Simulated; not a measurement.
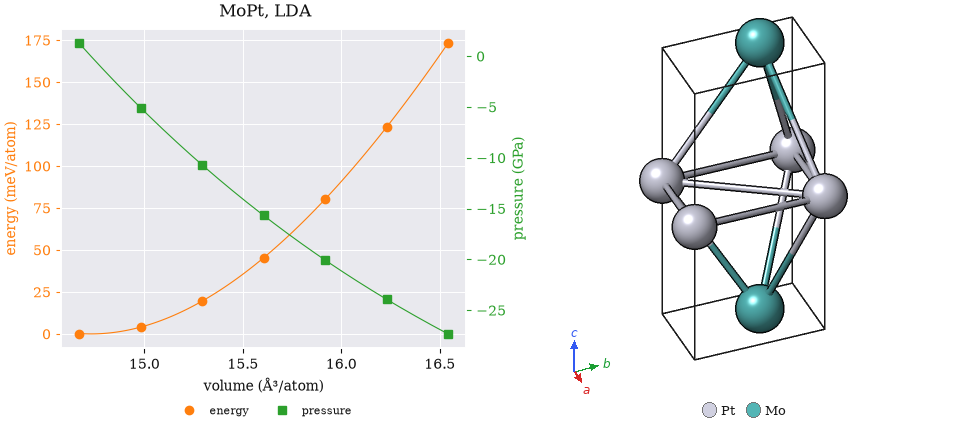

Figure. Energy and pressure against volume for MoPt, space group P-6m2 (No. 187). The conventional cell is drawn beside the plot.

A third-order Birch–Murnaghan fit gives V0 = 14.73 Å³/atom, B0 = 312 GPa and B′ = 4.9. The energy rises from 0 meV/atom at volume 14.67 Å³/atom to 173 meV/atom at 16.54 Å³/atom. The pressure falls from 1.27 GPa at volume 14.67 Å³/atom to −27.33 GPa at 16.54 Å³/atom, and changes sign near 14.73 Å³/atom.

Computed with an electronic-structure code: all-electron LAPW DFT, no spin polarisation; energies at scaled volumes of the given cell, shape and fractions fixed, counted from the fit's minimum, third-order Birch-Murnaghan fit. Level: LDA.

```csv
setting,value
k mesh,11×11×6
occupations,Fermi–Dirac
smearing width,0.05 eV
potentials,"all electron LAPW, scalar relativistic"
program settings,basis error eV/atom 0.001
```

The given structure:
```
CELL_PARAMETERS angstrom
2.82147 0.00000 0.00000
-1.41074 2.44347 0.00000
0.00000 0.00000 4.52709
ATOMIC_POSITIONS crystal
Pt 0.33333 0.66667 0.50000
Mo 0.66667 0.33333 0.00000
```

Note: spin-orbit coupling left out, heavy elements; shape and atomic fractions are frozen while scaling, which makes layered, chain and framework solids too stiff.

A run of the LDA equation of state behind this (2 atoms in its input) took 13 min on one thread of Intel Xeon at 2.5 GHz (Skylake/Cascade Lake). The host was shared, so the time is rough. The program was a development build.
